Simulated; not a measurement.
**Run report: AlGaN₂, single-point calculation (part 2 of 2)**

AlGaN₂ (slab, 12 atoms in the cell); DFT PBE, scalar-relativistic, plane waves, PAW, no spin polarisation; cutoff 420 eV, 9×9×1 k-mesh, Gaussian smearing of 0.05 eV. The structure derives from a Materials Project entry. It belongs to a series of runs on one base structure; here: vacuum: 10.

Geometry of the input (Å; fractional positions):
```
3.1722  0.0000  0.0000
-1.5861  2.7472  0.0000
0.0000  0.0000  23.4452
Ga 0.6667  0.3333  0.2133
N  0.0000  0.0000  0.2420
Al 0.0000  0.0000  0.3234
N  0.6667  0.3333  0.3480
Ga 0.6667  0.3333  0.4326
N  0.0000  0.0000  0.4613
Al 0.0000  0.0000  0.5427
N  0.6667  0.3333  0.5674
Ga 0.6667  0.3333  0.6520
N  0.0000  0.0000  0.6807
Al 0.0000  0.0000  0.7621
N  0.6667  0.3333  0.7867
```

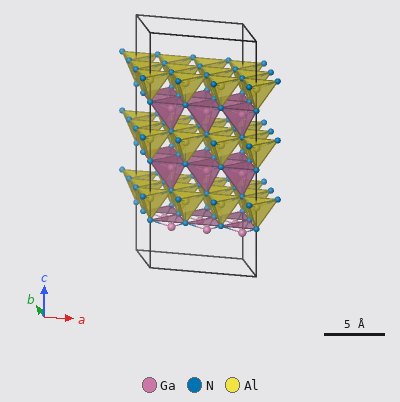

**Figure 1.** The structure (polyhedral view of the 3 × 2 repeat of the cell, with the vacuum cut short, seen slightly off an axis; polyhedra are completed across the faces of the cell). An atom can appear more than once, as a periodic image.

## The program's output, continued
```
SCF iter   1: F=—  HF=-15273.033276 eV  |F-HF|=—  |Δ(HF+E_count)|=         —  Δρ=1.43e-2  dr2=9.46e0  ethr=1.77e-3  p=-0.138 e·Å  D=-1.22e-1 V/Å  ΔV_dip=2.86 eV  dr2_dipole=1.56e1  V_vac-E_F(+/−)=7.02/4.16 eV  ⟨swp⟩=7.8  Hψ=2812  notcnv=0  defer=32
efield: sawtooth ramp at fractional position 0.9800 (placed from the atoms, in the widest stretch of the axis that holds none; the zero of the levels goes with the place), width 0.0400; the density the first Hamiltonian is built on has a dipole p = -0.138 e·Å; the dipole correction subtracts the counter field D = -1.22e-1 V/Å, which shifts the + side's vacuum level by +2.86 eV against the − side's; the planar-averaged density in the ramp window peaks in size at 2.1e-4 e/Å³
preconditioner: auto → LDOS  [insulator: Δε(μ)=0.070 eV  Ē_g=14.831 eV  σ=0.050 eV  W_gap=0.53  n_scr=34 (ndim 8)  ℏωp=22.9 eV  f_vac=0.297  D(μ)=5.67/eV (n_scr^D=16)  ε∞_Penn≈3.4  β→1.0]
SCF iter   2: F=—  HF=-15272.891807 eV  |F-HF|=—  |Δ(HF+E_count)|=   1.41e-1  Δρ=1.09e-2  dr2=2.36e0  ethr=1.77e-3  p=-0.149 e·Å  D=-1.32e-1 V/Å  ΔV_dip=3.09 eV  dr2_dipole=3.61e0  V_vac-E_F(+/−)=7.18/4.09 eV  ⟨swp⟩=2.2  Hψ=786  notcnv=0  defer=61
SCF iter   3: F=—  HF=-15272.921920 eV  |F-HF|=—  |Δ(HF+E_count)|=   3.01e-2  Δρ=6.03e-3  dr2=1.89e0  ethr=1.77e-3  p=-0.146 e·Å  D=-1.29e-1 V/Å  ΔV_dip=3.03 eV  dr2_dipole=3.13e0  V_vac-E_F(+/−)=7.27/4.24 eV  ⟨swp⟩=1.9  Hψ=608  notcnv=0  defer=61
SCF iter   4: F=—  HF=-15272.910615 eV  |F-HF|=—  |Δ(HF+E_count)|=   1.13e-2  Δρ=3.00e-3  dr2=3.24e-2  ethr=1.77e-3  p=-0.150 e·Å  D=-1.33e-1 V/Å  ΔV_dip=3.11 eV  dr2_dipole=1.51e-2  V_vac-E_F(+/−)=7.34/4.22 eV  ⟨swp⟩=1.6  Hψ=717  notcnv=0  defer=49
SCF iter   5: F=—  HF=-15272.907563 eV  |F-HF|=—  |Δ(HF+E_count)|=   3.05e-3  Δρ=3.68e-3  dr2=2.66e-1  ethr=4.15e-5  p=-0.150 e·Å  D=-1.32e-1 V/Å  ΔV_dip=3.11 eV  dr2_dipole=4.35e-1  V_vac-E_F(+/−)=7.35/4.24 eV  ⟨swp⟩=1.9  Hψ=677  notcnv=0  defer=61
SCF iter   6: F=—  HF=-15272.906554 eV  |F-HF|=—  |Δ(HF+E_count)|=   1.01e-3  Δρ=2.31e-3  dr2=9.18e-2  ethr=4.15e-5  p=-0.149 e·Å  D=-1.32e-1 V/Å  ΔV_dip=3.09 eV  dr2_dipole=1.41e-1  V_vac-E_F(+/−)=7.35/4.26 eV  ⟨swp⟩=1.0  Hψ=551  notcnv=0  defer=61
SCF iter   7: F=—  HF=-15272.905289 eV  |F-HF|=—  |Δ(HF+E_count)|=   1.27e-3  Δρ=8.95e-4  dr2=4.26e-3  ethr=4.15e-5  p=-0.148 e·Å  D=-1.31e-1 V/Å  ΔV_dip=3.07 eV  dr2_dipole=6.65e-4  V_vac-E_F(+/−)=7.37/4.29 eV  ⟨swp⟩=1.3  Hψ=555  notcnv=0  defer=61
SCF iter   8: F=—  HF=-15272.906030 eV  |F-HF|=—  |Δ(HF+E_count)|=   7.41e-4  Δρ=1.71e-3  dr2=7.25e-2  ethr=5.47e-6  p=-0.148 e·Å  D=-1.31e-1 V/Å  ΔV_dip=3.08 eV  dr2_dipole=1.19e-1  V_vac-E_F(+/−)=7.39/4.30 eV  ⟨swp⟩=1.9  Hψ=617  notcnv=0  defer=61  recentre
SCF iter   9: F=—  HF=-15272.906706 eV  |F-HF|=—  |Δ(HF+E_count)|=   6.76e-4  Δρ=2.03e-3  dr2=1.70e-1  ethr=5.47e-6  p=-0.148 e·Å  D=-1.31e-1 V/Å  ΔV_dip=3.06 eV  dr2_dipole=2.78e-1  V_vac-E_F(+/−)=7.36/4.29 eV  ⟨swp⟩=2.0  Hψ=629  notcnv=0  defer=61
SCF iter  10: F=—  HF=-15272.906020 eV  |F-HF|=—  |Δ(HF+E_count)|=   6.86e-4  Δρ=6.07e-4  dr2=1.65e-2  ethr=5.47e-6  p=-0.148 e·Å  D=-1.31e-1 V/Å  ΔV_dip=3.08 eV  dr2_dipole=2.56e-2  V_vac-E_F(+/−)=7.36/4.28 eV  ⟨swp⟩=1.2  Hψ=579  notcnv=0  defer=61
SCF iter  11: F=—  HF=-15272.905910 eV  |F-HF|=—  |Δ(HF+E_count)|=   1.10e-4  Δρ=2.29e-4  dr2=6.24e-4  ethr=5.47e-6  p=-0.149 e·Å  D=-1.32e-1 V/Å  ΔV_dip=3.09 eV  dr2_dipole=1.07e-3  V_vac-E_F(+/−)=7.35/4.26 eV  ⟨swp⟩=1.2  Hψ=583  notcnv=0  defer=61
SCF iter  12: F=—  HF=-15272.905908 eV  |F-HF|=—  |Δ(HF+E_count)|=   2.05e-6  Δρ=1.05e-4  dr2=7.93e-5  ethr=8.00e-7  p=-0.149 e·Å  D=-1.32e-1 V/Å  ΔV_dip=3.09 eV  dr2_dipole=1.04e-4  V_vac-E_F(+/−)=7.35/4.26 eV  ⟨swp⟩=1.2  Hψ=567  notcnv=0  defer=61
SCF iter  13: F=—  HF=-15272.905405 eV  |F-HF|=—  |Δ(HF+E_count)|=   5.03e-4  Δρ=6.37e-5  dr2=3.20e-5  ethr=1.02e-7  p=-0.149 e·Å  D=-1.32e-1 V/Å  ΔV_dip=3.08 eV  dr2_dipole=3.69e-6  V_vac-E_F(+/−)=7.35/4.27 eV  ⟨swp⟩=2.0  Hψ=621  notcnv=0  defer=61
SCF iter  14: F=—  HF=-15272.905402 eV  |F-HF|=—  |Δ(HF+E_count)|=   3.22e-6  Δρ=4.34e-5  dr2=2.87e-5  ethr=4.11e-8  p=-0.148 e·Å  D=-1.31e-1 V/Å  ΔV_dip=3.08 eV  dr2_dipole=5.14e-5  V_vac-E_F(+/−)=7.35/4.27 eV  ⟨swp⟩=1.8  Hψ=572  notcnv=0  defer=61
SCF iter  15: F=—  HF=-15272.905402 eV  |F-HF|=—  |Δ(HF+E_count)|=   2.74e-7  Δρ=2.62e-5  dr2=7.36e-6  ethr=3.68e-8  p=-0.148 e·Å  D=-1.31e-1 V/Å  ΔV_dip=3.08 eV  dr2_dipole=4.75e-6  V_vac-E_F(+/−)=7.36/4.27 eV  ⟨swp⟩=1.0  Hψ=565  notcnv=0  defer=61
SCF iter  16: F=—  HF=-15272.905401 eV  |F-HF|=—  |Δ(HF+E_count)|=   4.23e-7  Δρ=1.37e-5  dr2=2.76e-6  ethr=9.43e-9  p=-0.148 e·Å  D=-1.31e-1 V/Å  ΔV_dip=3.08 eV  dr2_dipole=1.56e-6  V_vac-E_F(+/−)=7.36/4.27 eV  ⟨swp⟩=1.2  Hψ=552  notcnv=0  defer=61
SCF iter  17: F=—  HF=-15272.905401 eV  |F-HF|=—  |Δ(HF+E_count)|=   1.38e-7  Δρ=4.97e-6  dr2=3.20e-7  ethr=3.54e-9  p=-0.148 e·Å  D=-1.31e-1 V/Å  ΔV_dip=3.08 eV  dr2_dipole=9.97e-8  V_vac-E_F(+/−)=7.36/4.27 eV  ⟨swp⟩=1.5  Hψ=557  notcnv=0  defer=61
SCF iter  18: F=-15272.905401 eV  HF=-15272.905401 eV  |F-HF|=3.20e-9  |Δ(HF+E_count)|=   1.26e-8  Δρ=2.18e-6  dr2=2.61e-8  ethr=1.28e-10  p=-0.148 e·Å  D=-1.31e-1 V/Å  ΔV_dip=3.08 eV  dr2_dipole=4.56e-9  V_vac-E_F(+/−)=7.36/4.27 eV  ⟨swp⟩=21.5  Hψ=5594  notcnv=0
WARN: efield: at this solve's end the planar-averaged density reaches 5.33e-4 e/Å³ inside the ramp window [0.9373, 0.0627] (bound 1e-5 e/Å³); the window's nearer edge stands 3.53 Å from this solve's nearest atom along the axis. Its work functions, free energy, forces, stress, dipole, levels and responses can be off, and this figure does not tell by how much. The cell may have no vacuum along `efield.axis`. A short vacuum, a low `basis.ecutwfc` or `basis.ecutrho_ratio` and negative occupations (`scf.occupations.method`) can put density there. See the manual's quickstart, § The vacuum guard
SCF 1 converged in 18 iterations: F = -15272.905401 eV  dr2 = 2.61e-8
  greatest PAW one-centre occupation: 0.995 electrons in one spin orbital (limit 2), on the Ga atom at site 4 (counted from 0), in its partial waves of l = 2
WARN: The output density's exchange-correlation potential varies sharply where the density is thin. Do not read a vacuum level from v_tot or v_xc, or from such a field of the output density. On a cell that repeats whose density bears no net charge and no dipole along the vacuum's axis use v_es (v_loc + v_h of the components); under efield.dipole_correction with no amplitude use v_es + v_field, which holds any external_charges[].barrier, or the levels of the report's work_function block, which leave it out; under a non-zero efield.amplitude the vacuum is tilted and has no level; on a cell that repeats and bears such a dipole with no correction it is tilted too, and efield.dipole_correction with no amplitude gives each side of its ramp a level where efield: is served; in a cell that repeats whose density bears a net charge (total_charge, or a fill off its count) it is curved and has none; of a slab under crystal.periodic whose density bears no net charge use v_es, which has a level on each side, short of where the two are joined; of another it falls or rises all the way out and has none; of a slab beside external_charges read slab_vacuum_level instead, which it has where they leave it neutral. The grid or the basis barely resolves most such structure, and the values can differ between equally converged runs; as a rule a tighter scf.convergence.dr2_threshold does not remove it. Where the density itself ripples (under the LDA too) a higher basis.ecutwfc lessens it. The files hold the spikes' plane waves up to the density's cutoff. Files: v_tot_of_output_density and the like, and their columns of v_z.tsv (output.write_potential); v_xc_of_output_density and the like, and their columns of v_comp_z.tsv (output.write_potential_components). Measured: with its Gaussian average of σ = 0.25 Å subtracted twice, the exchange-correlation potential is over 0.1 eV at 2112 of the grid points where the equally averaged density (valence and model cores) is under 1e-3 e/Å³, and 1.06 eV at the most among them, at an averaged density of 5.8e-6 e/Å³. The input density's (outcome.potential() and, of a run that writes arrays, v_tot and v_xc) is over 0.1 eV, so measured, at 1568 points of its own thin density, 1.38 eV at the most. See output.write_potential in the manual, Limitations
SCF converged after 18 iterations
Free energy (F): -15272.905401 eV
Harris-Foulkes:  -15272.905401 eV  (|F-HF|=3.20e-9)
Internal energy: -15272.890793 eV  (E = F + TS)
E sigma→0 (E₀):  -15272.898097 eV
Entropy (-TS):   -0.014608 eV (-1.217 meV/atom)
Fermi energy:    4.165015 eV
Dipole field:    D = -0.131330 V/Å  (p = -0.148291 e·Å, saw-weighted, corrected)
Work function:   Φ+ = 7.3568 eV   Φ− = 4.2733 eV (in doubt: plateau slope 4.2e-2 eV/Å)
Levels:          The Fermi level and band energies are counted from a zero that moves with the ramp; work functions are not
Vacuum region:   at the solve's end the planar-averaged density reaches 5.33e-4 e/Å³ inside the ramp window [0.9373, 0.0627] (bound 1e-5 e/Å³)
--- Per-component energies (eV) ---
  E_band       = -420.577999
  E_kinetic    = 1208.417066
  E_local      = -37544.779108  (includes V_loc(G=0)·N_el)
  E_nonlocal   = 1588.454234
  E_hartree    = 18215.977814
  E_xc         = -687.196057
  E_vxc        = -719.850674  (∫ρ·V_xc dr)
  E_paw        = -8144.338615  (= ΣΔE_a)
  E_vpaw       = -1379.212053  (= ΣTr[D̂ρ^β])
  E_aug_tail   = 0.000357  (compensation charges beyond the density's cutoff)
  E_efield     = 0.009738  (sawtooth field / dipole correction)
  E_vefield    = -5.561851  (∫n·V_field dr)
  E_ewald      = 10090.563777
  E_smearing   = -0.014608  (= −TS)
  E_closure    = 0.000000  (closes the sum)
  Σ components = -15272.905401   (vs F -15272.905401, Δ=0.00e0)
--- Forces (eV/Å), atoms counted from 1 ---
  atom   1  Ga    -0.00000000     0.00000000    -0.17545388
  atom   2  N     -0.00000000    -0.00000000    -0.21085519
  atom   3  Al     0.00000000    -0.00000000     0.71150263
  atom   4  N     -0.00000000    -0.00000000    -0.53150032
  atom   5  Ga     0.00000000     0.00000000     0.51804931
  atom   6  N     -0.00000000    -0.00000000    -0.52732366
  atom   7  Al     0.00000000    -0.00000000     0.57328011
  atom   8  N     -0.00000000     0.00000000    -0.56325125
  atom   9  Ga     0.00000000     0.00000000     0.64306119
  atom  10  N     -0.00000000    -0.00000000    -0.72030810
  atom  11  Al     0.00000000    -0.00000000     2.10497868
  atom  12  N     -0.00000000     0.00000000    -1.82167642
  max |Σ_I F_I| component: 5.03e-4 eV/Å
--- Stress (GPa, compression-positive) ---
       -0.382631       0.000000       0.000000
        0.000000      -0.382631       0.000000
        0.000000       0.000000       0.531833
  P = ⅓ Tr σ = -0.0778 GPa (-0.778 kbar)
--- Band table (eV; the first three rows and the last of 12) ---
  k-point 0: bands = ["-13.2411", "-12.5274", "-12.0537", "-11.4880", "-11.4370", "-11.4370", "-11.2511", "-11.2511", "-11.1128", "-11.0131", "-10.5286", "-10.5286", "-10.2912", "-10.2912", "-9.8682", "-9.5082", "-9.5082", "-9.2688", "-9.2688", "-9.2531", "-8.5250", "-3.6378", "-2.4697", "-1.5091", "0.5345", "1.2830", "1.2830", "1.7473", "1.7473", "1.8147", "2.2752", "2.2752", "2.6807", "2.6807", "3.3234", "3.5744", "3.5744", "3.7005", "4.2169", "4.2169", "6.0870", "6.8979", "7.6300", "7.8950", "8.7957", "8.8542", "10.1750", "11.4276", "11.7176", "12.2468", "12.4258"]
  k-point 1: bands = ["-13.1474", "-12.4214", "-11.9877", "-11.4376", "-11.4211", "-11.3811", "-11.2642", "-11.2465", "-11.0271", "-10.9489", "-10.5073", "-10.5011", "-10.3096", "-10.2914", "-9.7921", "-9.4868", "-9.4814", "-9.2974", "-9.2691", "-9.1446", "-8.4342", "-3.4740", "-2.3668", "-1.4710", "0.2713", "0.6763", "1.0670", "1.1127", "1.5472", "1.6013", "1.8720", "2.0898", "2.1089", "2.5518", "2.7651", "3.3891", "3.5891", "3.6238", "3.9492", "4.1315", "6.6342", "7.4365", "8.0903", "8.4908", "9.0720", "9.4083", "10.5415", "10.9102", "11.5043", "11.8325", "12.0186"]
  k-point 2: bands = ["-12.9372", "-12.1590", "-11.8219", "-11.4174", "-11.3896", "-11.2842", "-11.2249", "-11.1144", "-10.8147", "-10.7538", "-10.4579", "-10.4002", "-10.3183", "-10.2865", "-9.5924", "-9.4370", "-9.3848", "-9.2964", "-9.2646", "-8.8820", "-8.1844", "-3.0352", "-2.2888", "-1.5575", "-0.9165", "-0.4375", "0.0654", "0.4829", "0.7126", "0.9864", "1.2423", "1.4453", "1.7378", "2.0662", "2.2292", "2.7269", "2.9824", "3.9050", "3.9087", "4.0238", "7.4108", "8.1324", "8.6239", "9.0376", "9.4636", "9.9576", "10.3948", "10.7526", "11.0531", "11.2244", "11.6121"]
  k-point 11: bands = ["-12.6505", "-11.7668", "-11.4106", "-11.3367", "-11.2835", "-11.2149", "-11.2031", "-10.7369", "-10.4471", "-10.3562", "-10.3012", "-10.2218", "-9.7569", "-9.4833", "-9.4245", "-9.3342", "-9.2805", "-8.7468", "-8.6059", "-7.6461", "-7.5692", "-3.6360", "-2.8210", "-2.4502", "-2.2870", "-1.7517", "-1.7504", "-1.2692", "-1.1038", "-0.5021", "-0.1267", "0.2815", "0.3045", "0.4027", "1.0791", "1.5533", "1.5778", "2.4081", "4.2878", "5.1072", "7.4452", "8.6253", "9.6202", "9.6318", "9.7856", "10.1250", "10.5729", "10.8360", "10.8985", "11.4600", "11.8393"]
```

## Results in brief

| quantity | value |
| --- | --- |
| outcome | converged |
| electrons treated | 78 |
| free energy | −15272.9054 eV |
| work function, top face | 7.36 eV |
| work function, bottom face | 4.27 eV |
| Fermi energy | 4.165 eV |
| gap on the k-point mesh | none (metallic) |
| work function (upper face) | 7.36 eV |
| largest force (length of the vector) | 2.105 eV/Å |
| hardware | 1 thread of Intel Xeon (Sapphire Rapids), 192 GiB of memory available, shared host |
| wall time | 23 s |
| peak memory | 0.47 GiB |

## Remarks

Warnings of the run: the density in the vacuum is higher than it should be, so vacuum levels may be off; the exchange-correlation potential is rough where the density is thin.
